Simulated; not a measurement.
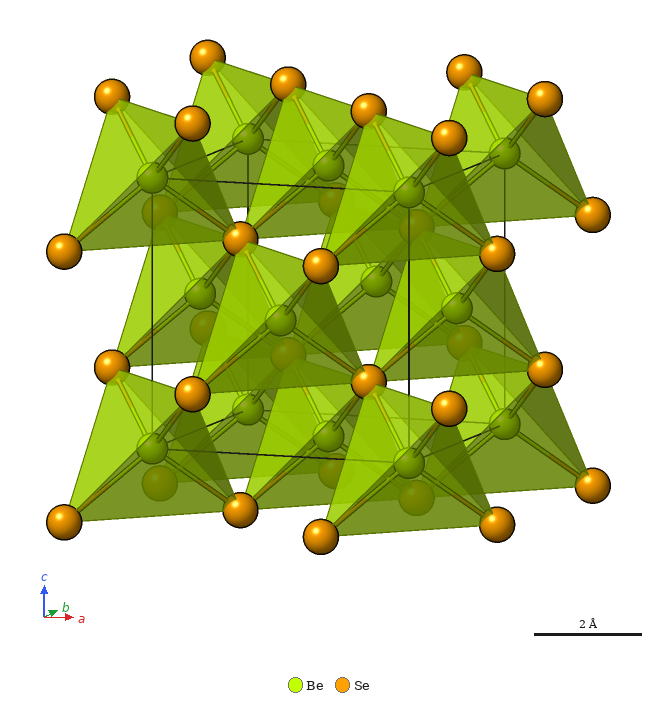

**Figure 1.** The input geometry (polyhedral view of the cell 4 times as large as that of the calculation, set on its symmetry axes, seen slightly off an axis; polyhedra are completed across the faces of the cell).

BeSe: band-structure calculation

The run: band-structure calculation of BeSe (F-43m, 2 atoms in the cell). Method and program: DFT, r2SCAN, plane waves, PAW, no spin polarisation.

The structure derives from an entry of the Crystallography Open Database. The geometry comes from this level: r2SCAN (a point of a series of strains).

Input file:
```yaml
crystal:
  lattice:
    - [0.0, 2.5810355899, 2.5810355899]
    - [2.5810355899, 0.0, 2.5810355899]
    - [2.5810355899, 2.5810355899, 0.0]
  atoms:
    - { symbol: Be, position: [0.0, 0.0, 0.0] }
    - { symbol: Se, position: [0.25, 0.25, 0.25] }
kpoints:
  mp_grid: { grid: [8, 8, 8] }
  band_path:
    path:
      - [0.0, 0.0, 0.0]
      - [-0.5, -0.5, 0.0]
      - [-0.375, -0.375, 0.25]
      - [-0.375, 0.0, 0.375]
      - [0.0, 0.0, 0.5]
      - [-0.5, -0.25, 0.25]
      - [0.0, 0.5, 0.5]
    npoints: 1
hamiltonian:
  xc: r2scan
scf:
  occupations: { method: fixed }
  n_extra_bands: 4
output:
  forces: true
  stress: true
  eigenvalues: true
  write_density: true
  write_potential: true
  elf: true
  volumetric_format: npy
```

Launch command:
```bash
dft run input.yaml --threads 4 --pin off --max-ram 4608MiB --backend cpu --events-out ev --progress --plain --runs-dir out
```

What the program printed:
```
scf.n_extra_bands = 4 over 9 filled bands (N_el = 18.0): the run solves 13 bands
Engine: dft, aarch64-unknown-linux-gnu
Pseudopotentials: kind: paw
Pseudopotential: Be, paw, valence charge 2, recommended cutoff 500 eV (meta_gga), Be.paw
Pseudopotential: Se, paw, valence charge 16, recommended cutoff 500 eV (meta_gga), Se.paw
Functional definition: r2SCAN
  parameter k0 = 0.174
  parameter k1 = 0.065
  parameter a1 = 4.9479
  exchange = r2scan_x(k0 = k0, k1 = k1, a1 = a1)
  correlation = r2scan_c
Crystal: 2 atoms, lattice volume = 34.388 Å³
Basis set: ecut = 500 eV, 893 PW (Γ), exchange–correlation on 108×108×108 points (64 copies of the dense FFT grid, shifted against one another)
Bands: 13, of which v1, the nominal top of the filled ones, is band 9 counted from 1 (8 counted from 0)
Symmetry: 24 space group operations
Space group: F-43m (ITA 216), of the structure as read, at distance tolerance 3.3e-5 Å
k-points: 29 of 512 (time reversal used)
Non-local potential: Be, projectors of the file, l = 0: 2, l = 1: 2, l = 2: 1
Non-local potential: Se, projectors of the file, l = 0: 2, l = 1: 2, l = 2: 3, l = 3: 1
PAW form: soft (Blöchl's): semilocal exchange-correlation on the pseudo side does not see the compensation charge
PAW frozen core: Be, regenerated for the run's functional (the file was generated under x = pbe(κ = 0.804, μ = 0.2195149727645171), c = pbe(β = 0.06672455060314922))
PAW frozen core: Se, regenerated for the run's functional (the file was generated under x = pbe(κ = 0.804, μ = 0.2195149727645171), c = pbe(β = 0.06672455060314922))
PAW one-centre angular grid: Be, 302 points (default); XC on 255 of its mesh's 2635 points in the sphere
PAW one-centre angular grid: Se, 590 points (default); XC on 160 Gauss nodes
Initial density: superposition of atomic densities (neutral atoms: chi_scale 0, normalization atom), corrected by the library's trained network
Initial wavefunctions: pseudopotential atomic-orbital guess
Functional: x = r2scan, c = r2scan; τ floored in thin density (d = 2e-4 eV/Å³)
SCF iter   1: F=—  HF=-5573.288882 eV  |F-HF|=—  |Δ(HF+E_count)|=         —  Δρ=5.22e-3  dr2=1.42e-2  dr2_τ=2.38e-2  ethr=1.77e-3  ⟨swp⟩=4.4  Hψ=1977  notcnv=0  defer=45
preconditioner: auto → none  [insulator: Δε(μ)=3.098 eV  Ē_g=12.935 eV  n_scr=14 (ndim 8)  ℏωp=17.9 eV  f_vac=0.010  ε∞_Penn≈2.9]
SCF iter   2: F=—  HF=-5573.339806 eV  |F-HF|=—  |Δ(HF+E_count)|=   5.09e-2  Δρ=2.18e-3  dr2=1.28e-3  dr2_τ=9.64e-5  ethr=7.91e-5  ⟨swp⟩=3.1  Hψ=940  notcnv=0  defer=51
SCF iter   3: F=—  HF=-5573.340329 eV  |F-HF|=—  |Δ(HF+E_count)|=   5.24e-4  Δρ=8.58e-4  dr2=1.73e-4  dr2_τ=4.88e-6  ethr=7.10e-6  ⟨swp⟩=3.0  Hψ=702  notcnv=0  defer=52
SCF iter   4: F=—  HF=-5573.340400 eV  |F-HF|=—  |Δ(HF+E_count)|=   7.03e-5  Δρ=1.38e-4  dr2=4.04e-6  dr2_τ=1.16e-7  ethr=9.60e-7  ⟨swp⟩=2.0  Hψ=550  notcnv=0  defer=52
SCF iter   5: F=—  HF=-5573.340401 eV  |F-HF|=—  |Δ(HF+E_count)|=   1.06e-6  Δρ=2.21e-5  dr2=1.55e-7  dr2_τ=2.67e-9  ethr=2.25e-8  ⟨swp⟩=2.0  Hψ=463  notcnv=0
SCF iter   6: F=-5573.340401 eV  HF=-5573.340401 eV  |F-HF|=9.02e-10  |Δ(HF+E_count)|=   1.86e-7  Δρ=3.02e-6  dr2=2.72e-9  dr2_τ=1.60e-10  ethr=5.56e-10  ⟨swp⟩=9.0  Hψ=2652  notcnv=0
SCF 1 converged in 6 iterations: F = -5573.340401 eV  dr2 = 2.72e-9
  Residual-converged pass: ⟨swp⟩=1.0  Hψ=493  notcnv=0  max |occ|·‖R‖ = 6.6e-9 eV (tolerance 1.0e-8 eV)  dr2=2.72e-9  dr2_τ=1.60e-10  dr2_onsite=3.27e-10  max |Δocc| = 0.0e0
  greatest PAW one-centre occupation: 1.000 electrons in one spin orbital (limit 2), on the Se atom at site 1 (counted from 0), in its partial waves of l = 2
```

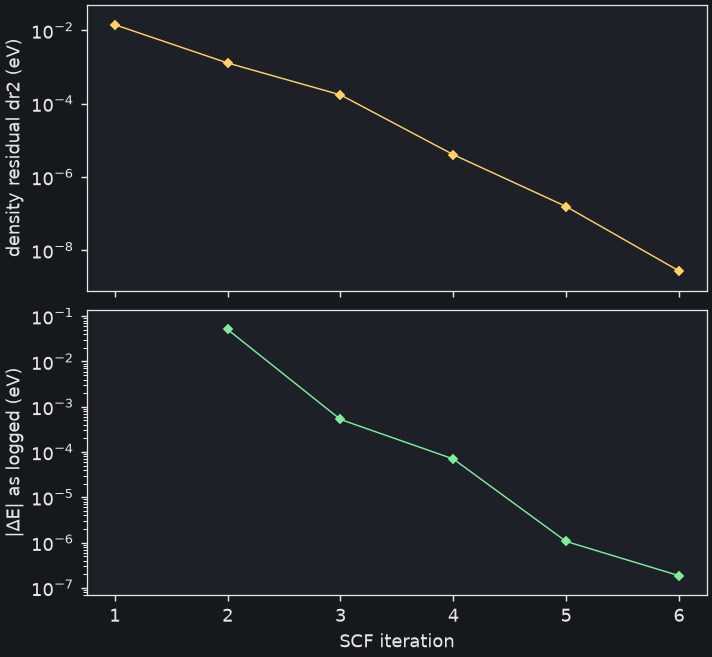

**Figure 2.** Convergence of the self-consistent field: density residual dr2 and size of the energy change against the SCF iteration. The residual falls at every step.

```
NSCF: frozen V_eff on 7 k-points
SCF converged after 6 iterations
Free energy (F): -5573.340401 eV
Harris-Foulkes:  -5573.340401 eV  (|F-HF|=9.02e-10)
Internal energy: -5573.340401 eV  (E = F + TS)
E sigma→0 (E₀):  -5573.340401 eV
Fermi energy:    6.596776 eV
--- Per-component energies (eV) ---
  E_band       = -398.228158
  E_kinetic    = 139.261558
  E_local      = -2533.671118  (includes V_loc(G=0)·N_el)
  E_nonlocal   = -591.908558
  E_hartree    = 1251.922232
  E_xc         = -117.568272
  E_vxc        = -128.381906  (∫ρ·V_xc dr)
  E_paw        = -1985.377992  (= ΣΔE_a)
  E_vpaw       = 206.611363  (= ΣTr[D̂ρ^β])
  E_aug_tail   = -0.000212  (compensation charges beyond the density's cutoff)
  E_vtau       = 6.014394  (kinetic-family band-sum trace: ∫τ·v_τ [+ j·A + Jᵃ·Aᵃ] dr)
  E_ewald      = -1734.221242
  E_core_change = -1.776797  (= ΣΔE_core)
  E_smearing   = -0.000000  (= −TS)
  E_closure    = -0.000000  (closes the sum)
  Σ components = -5573.340401   (vs F -5573.340401, Δ=0.00e0)
--- Forces (eV/Å), atoms counted from 1 ---
  atom   1  Be     0.00000000     0.00000000    -0.00000000
  atom   2  Se    -0.00000000    -0.00000000     0.00000000
  max |Σ_I F_I| component: 3.18e-16 eV/Å
--- Stress (GPa, compression-positive) ---
        0.000848      -0.000000      -0.000000
       -0.000000       0.000848       0.000000
       -0.000000       0.000000       0.000848
  P = ⅓ Tr σ = 0.0008 GPa (0.008 kbar)
--- Band table (eV; the first three rows and the last of 29) ---
  k-point 0: bands = ["-40.7851", "-40.7851", "-40.7851", "-40.7770", "-40.7770", "-7.6658", "6.5968", "6.5968", "6.5968", "11.6330", "12.1942", "12.1942", "12.1942"]
  k-point 1: bands = ["-40.7850", "-40.7850", "-40.7850", "-40.7770", "-40.7770", "-7.5067", "5.3004", "6.3891", "6.3891", "11.8041", "12.5509", "12.5509", "13.3448"]
  k-point 2: bands = ["-40.7848", "-40.7847", "-40.7847", "-40.7769", "-40.7769", "-7.0741", "3.1703", "5.9745", "5.9745", "11.6811", "13.1083", "13.1083", "15.6212"]
  k-point 28: bands = ["-40.7844", "-40.7843", "-40.7832", "-40.7772", "-40.7766", "-5.7603", "2.0863", "2.7548", "3.3021", "13.2215", "14.5083", "14.6378", "15.1892"]
```

File bands.tsv:
```
# k_distance	band_0	band_1	band_2	band_3	band_4	band_5	band_6	band_7	band_8	band_9	band_10	band_11	band_12
# fermi_ev = 6.596776
# lock_threshold_ev = 1e-6
# [0, 0, 0] at k_distance = 0.000000
# [-0.5, -0.5, 0] at k_distance = 1.217183
# [-0.375, -0.375, 0.25] at k_distance = 1.647522
# [-0.375, 0, 0.375] at k_distance = 2.392892
# [0, 0, 0.5] at k_distance = 3.138261
# [-0.5, -0.25, 0.25] at k_distance = 3.998939
# [0, 0.5, 0.5] at k_distance = 5.359791
# levels_relative_to = fermi_ev
# free_energy_ev = -5573.340401
# largest_residual_norms_ev = 2.883e-4 3.091e-4 3.807e-4 2.663e-4 2.590e-4 1.626e-4 4.889e-4 5.228e-4 6.005e-4 6.700e-4 5.013e-4 9.693e-4 1.574e-3
0.000000	-47.381904	-47.381904	-47.381904	-47.373789	-47.373789	-14.262614	0.000000	0.000000	0.000000	5.036262	5.597386	5.597386	5.597386
1.217183	-47.382219	-47.380016	-47.380016	-47.374299	-47.373007	-12.391493	-5.186922	-2.682331	-2.682331	3.124648	4.677079	12.689904	12.689904
1.647522	-47.381676	-47.380383	-47.380282	-47.374033	-47.373263	-12.411294	-4.755076	-4.047738	-2.234619	4.262797	7.400281	10.501312	10.937657
2.392892	-47.381676	-47.380383	-47.380282	-47.374033	-47.373263	-12.411294	-4.755076	-4.047738	-2.234619	4.262797	7.400281	10.501312	10.937657
3.138261	-47.381247	-47.381013	-47.381013	-47.373605	-47.373605	-12.872029	-5.799666	-1.080484	-1.080484	4.904046	6.553198	6.553198	10.775707
3.998939	-47.381174	-47.381065	-47.380018	-47.373975	-47.373326	-12.357071	-4.510487	-3.842023	-3.294684	6.624751	7.911522	8.041010	8.592474
5.359791	-47.382219	-47.380016	-47.380016	-47.374299	-47.373007	-12.391493	-5.186922	-2.682331	-2.682331	3.124648	4.677079	12.689904	12.689904
```

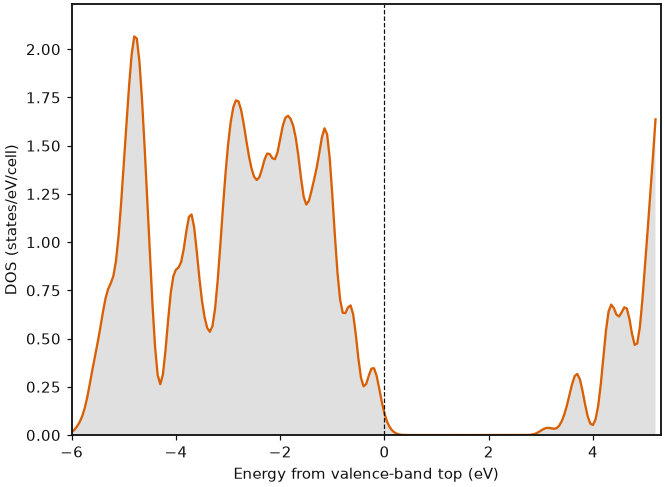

**Figure 3.** Density of states (the curve is built from the levels of the k mesh with Gaussians 0.3 eV wide, which also blur the band edges), with energies from the valence-band top. There is a gap of 3.12 eV on the k-point mesh. Small ripples come from the finite k-point mesh.

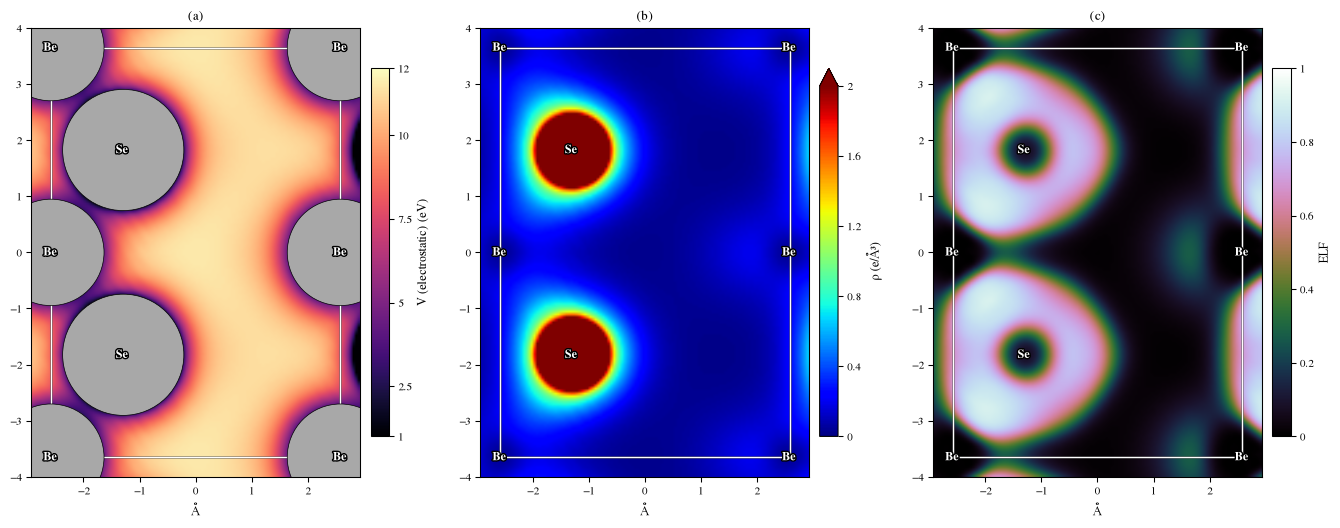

**Figure 4.** (a) electrostatic potential energy of an electron; (b) valence pseudo-density; (c) ELF on the (011) plane of the conventional cell. Grey discs, where drawn, cover atomic cores. The section cuts through Be and Se sites. Away from the nuclei the density in this plane falls to 0.02 e/Å³ at its lowest. Outside the cores the potential energy rises away from the atoms and is highest about 2.2 Å from the nearest atoms; outside the discs it spans about 10 eV, and its zero is arbitrary. The fields are those of the smooth PAW valence density.

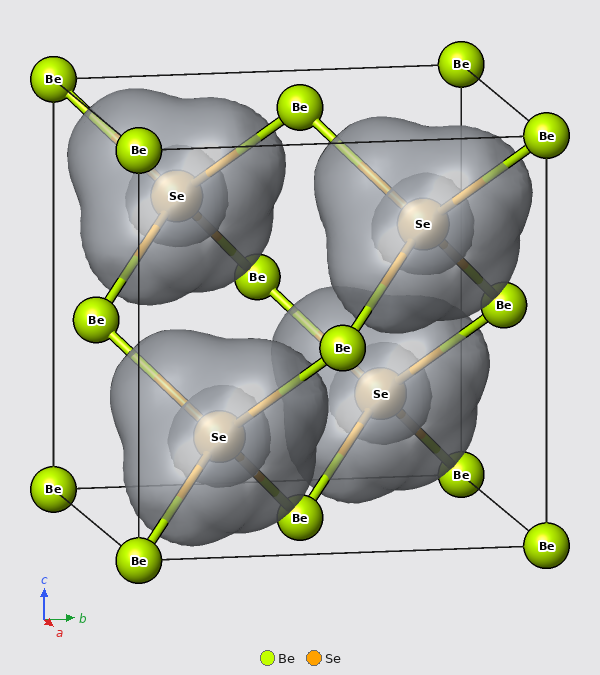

**Figure 5.** Isosurface of the electron localisation function at 0.7 (grey), seen slightly off an axis. Only the valence region is drawn (cores and ρ < 0.01 e/Å³ removed). Sticks mark near contacts. The outline is the cell set on symmetry axes. Profiles from the grid: Be–Se (2.24 Å): the ELF peaks at about 0.90 between the atoms (a polar covalent bond).

Summary:

```json
{"quantity": "outcome", "value": "converged"}
{"quantity": "space group (tolerance 0.01 Å)", "value": "F-43m (216)"}
{"quantity": "electrons treated", "value": "18"}
{"quantity": "free energy", "value": "−5573.3404 eV"}
{"quantity": "Fermi energy", "value": "6.597 eV"}
{"quantity": "gap on the k-point mesh", "value": "3.12 eV"}
{"quantity": "pressure", "value": "0.00 GPa"}
{"quantity": "largest force (length of the vector)", "value": "under 0.001 eV/Å"}
{"quantity": "hardware", "value": "4 threads of Arm Neoverse V2, 24 GiB of memory available, shared host"}
{"quantity": "wall time", "value": "1.4 s (CPU time 4.8 s)"}
{"quantity": "peak memory", "value": "0.39 GiB"}
```
